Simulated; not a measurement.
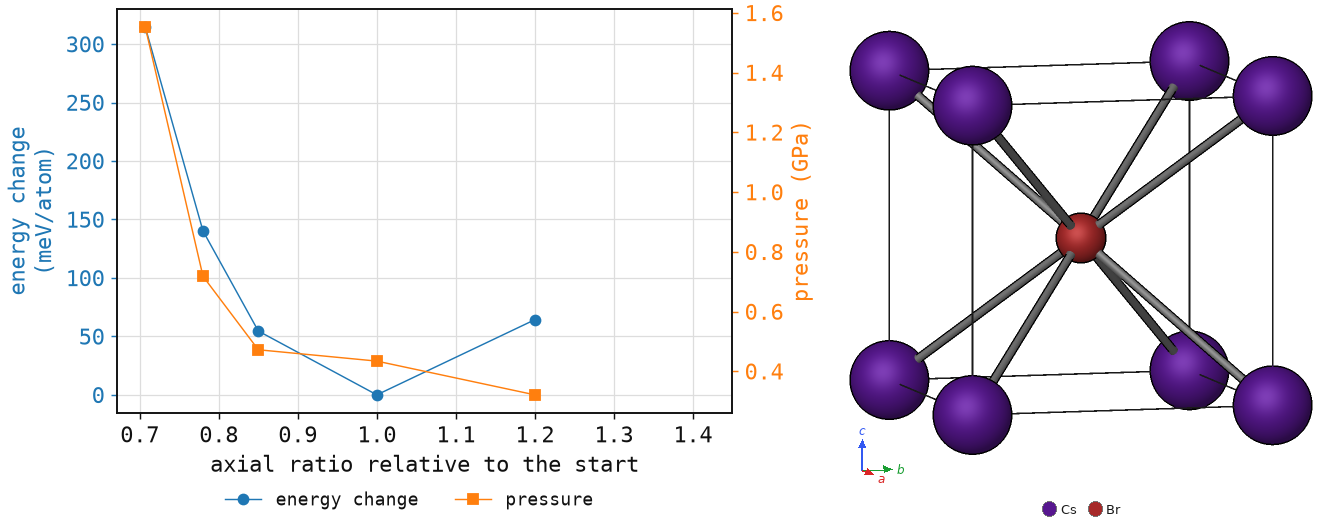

The figure shows the energy change and pressure against relative axial ratio for CsBr, space group Pm-3m (No. 221). The cell is drawn beside the plot.

Structure:
```xyz
2
Lattice="4.2860 0.0000 0.0000 0.0000 4.2860 0.0000 0.0000 0.0000 4.2860" Properties=species:S:1:pos:R:3 pbc="T T T"
Cs    0.0000    0.0000    0.0000
Br    2.1430    2.1430    2.1430
```

Method: deformation of a crystal at fixed volume, lengths along the axis scaled against those across it, fractional coordinates fixed, by plane-wave density functional theory with PAW datasets, free energies less that of the undisturbed cell, pressure positive in compression; scalar-relativistic. Level: r2SCAN, no spin polarisation.

- wave cutoff: 500 eV
- k mesh: 6×6×6
- occupations: Gaussian
- smearing width: 0.05 eV
- k shift: (0, 0, 0) (mesh steps)
- start: as given
- path: tetragonal
- axis direction: (0, 0, 1) (Cartesian unit vector)

The points at relative axial ratio 1.300 and 1.414 are left out of the plot. What values does the calculation give there?

| axial ratio relative to the start | energy change (meV/atom) | pressure (GPa) |
| --- | --- | --- |
| 1.300 | 139 | 0.225 |
| 1.414 | 257 | 0.166 |

Note: reference crystal is not relaxed.

Timing: 7 of the runs behind this (r2SCAN single point; inputs of 2 atoms) took 8.9 to 13 s of wall time each (median 12 s), on one thread of Arm Neoverse N1. Launch command: `dft run input.yaml --threads 1 --pin off --max-ram 1228MiB --backend cpu --events-out ev --progress --plain --runs-dir out`. The hosts were shared, so the times are rough. The program was a development build.
